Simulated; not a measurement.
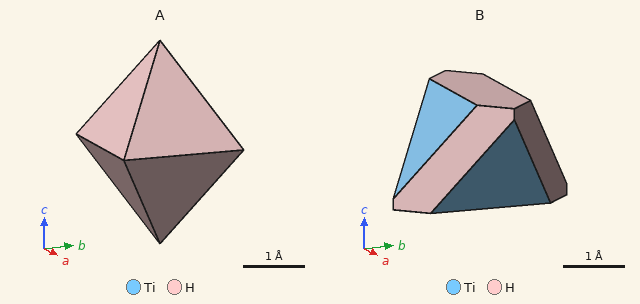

Computed Voronoi cells of the 2 sites of this structure, drawn to one scale and in one orientation; each face has the colour of the neighbour behind it.

TiH2, space group I4/mmm (No. 139), a = 3.057 Å, b = 3.057 Å, c = 3.785 Å, α = 90.00°, β = 90.00°, γ = 90.00°

| site | Wyckoff | x | y | z |
| --- | --- | --- | --- | --- |
| Ti | 2a | 0.0000 | 0.0000 | 0.0000 |
| H | 4d | 0.5000 | 0.0000 | 0.2500 |

Origin: the geometry relaxed at a target pressure of 40 GPa with DFT PBE, scalar-relativistic, plane waves, PAW.

Q: Which cell belongs to which site?

A: A is Ti (8 faces above 1 % of the solid angle, 5.1 Å³, facing only H); B is H (10 faces above 1 % of the solid angle, 6.3 Å³, facing H 50 %, Ti 50 %).

The run behind this (3 atoms in its input) took 27 s (wall time) on one thread (processor not recorded). The program was a development build.
